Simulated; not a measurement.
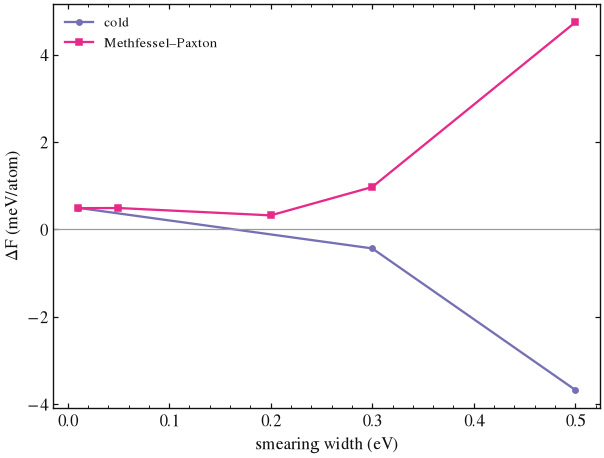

Free energy against smearing width for several smearing schemes.
Ti3AlC (Pm-3m, 5 atoms in the cell); DFT PBE, scalar-relativistic, plane waves, PAW; cutoff 420 eV, 8×8×8 k-mesh.
ΔF is counted from the tetrahedron result.

How far does each scheme shift the free energy at its largest width?

Cold smearing: −3.7 meV/atom at 0.5 eV. Methfessel–Paxton smearing: 4.7 meV/atom at 0.5 eV.

Time and hardware: 9 timed runs behind this (PBE single point; inputs of 5 atoms) took 3.3 to 4 s of wall time each (median 3.4 s), on one thread of Intel Xeon at 2.7 GHz. The hosts were shared, and the program was a development build.
